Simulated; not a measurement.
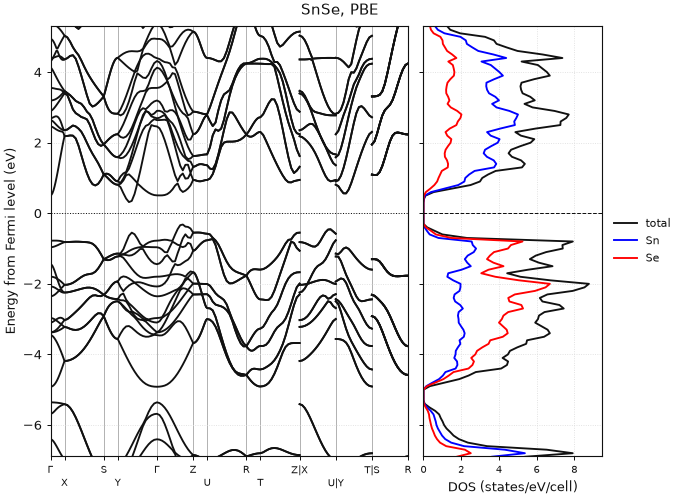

What does this figure show?

Band structure and density of states of SnSe, space group Pnma, 8 atoms in the cell. DFT PBE, scalar-relativistic, plane waves, PAW, no spin polarisation, 4×6×6 k mesh, 420 eV cutoff, Gaussian smearing of 0.02 eV. Energies are counted from the Fermi level. The partial curves are projected on Löwdin-orthogonalised atomic shells.

The material is gapped. The gap along this path is 0.64 eV and indirect, from the valence-band top between Γ and Z to the conduction-band bottom between Y and Γ; the smallest direct gap is 0.90 eV, between Y and Γ. The top valence band spans 1.5 eV and the lowest conduction band 2.0 eV. The direct gaps are 3.00 eV at X, 1.52 eV at U and 1.28 eV at Γ. By projected weight, the top eV of the valence band is Se (65 %) and Sn (35 %); the bottom eV of the conduction band is Sn (75 %) and Se (25 %).

Run time: the PBE single point behind this (8 atoms in its input) took 2.6 min (wall time) on one thread of Intel Xeon 6975P-C (Granite Rapids), with a peak memory of 1.8 GiB. The host was shared, and the program was a development build.
